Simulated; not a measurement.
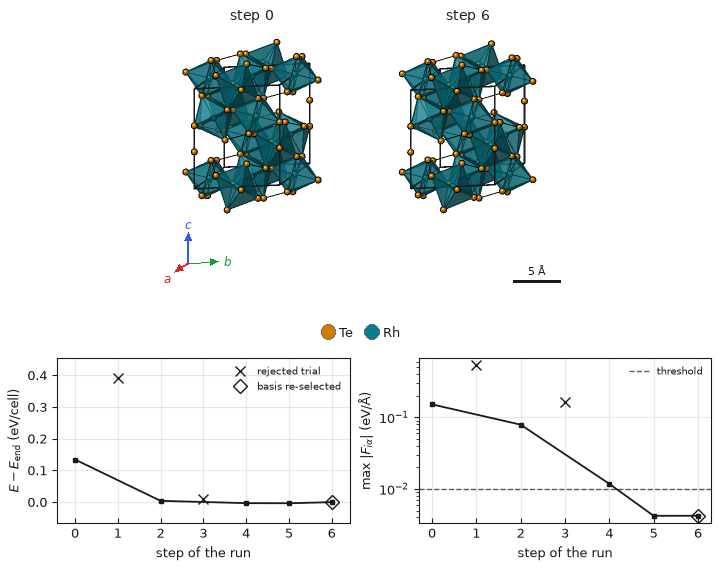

First and last geometry of a relaxation of crystalline Te$_{8}$Rh$_{3}$ (set up in R-3), with the history of the run. The picture is a polyhedral view of the conventional cell (3 times the calculation's cell), seen slightly off an axis. Lengths and directions refer to the drawn axes.

All numbers below come from an electronic-structure code, DFT PBE+D3(BJ), scalar-relativistic, plane waves, PAW. Set-up: plane-wave cutoff 420 eV; k-point mesh 6 × 6 × 6; occupations gaussian; smearing width 0.1 eV; no spin polarisation; cell and atoms relaxed; force threshold 0.01 eV/Å; at most 80 steps.

### What do the curves and the structures tell?

It converged. The largest moves relative to the cell, 0.072 Å, are those of Te atoms. Rh stays in place. The volume changes by −4.4 %, with a = b 9.268 → 9.134 Å (−1.4 %), c 11.092 → 10.916 Å (−1.6 %). Near-neighbour distances that change, for instance: Rh–Te 2.706 → 2.664 Å, Te–Te 2.840 → 2.867 Å, Rh–Te 2.668 → 2.649 Å, Te–Te 2.893 → 2.876 Å. Bond angles that change, for instance: Te–Te–Rh 100.3° → 98.0°. The space group stays R-3 (No. 148). The energy falls by 0.135 eV per cell of the calculation in 3 accepted moves (6 points after the start). Largest force component: 0.15 eV/Å at the start, 0.0042 eV/Å at the end. Pressure: −2.27 GPa at the start and 0.00 GPa at the end. The line search rejected the trial steps at points 1, 3 of the run. At 1 point the geometry stayed and the basis and grid were re-selected for the new cell (energy shift of 3.5 meV per cell of the calculation at most each time). Cost: 3.2 min on 4 threads of Arm Neoverse V2, with other jobs on the host, peak memory 1.5 GiB.
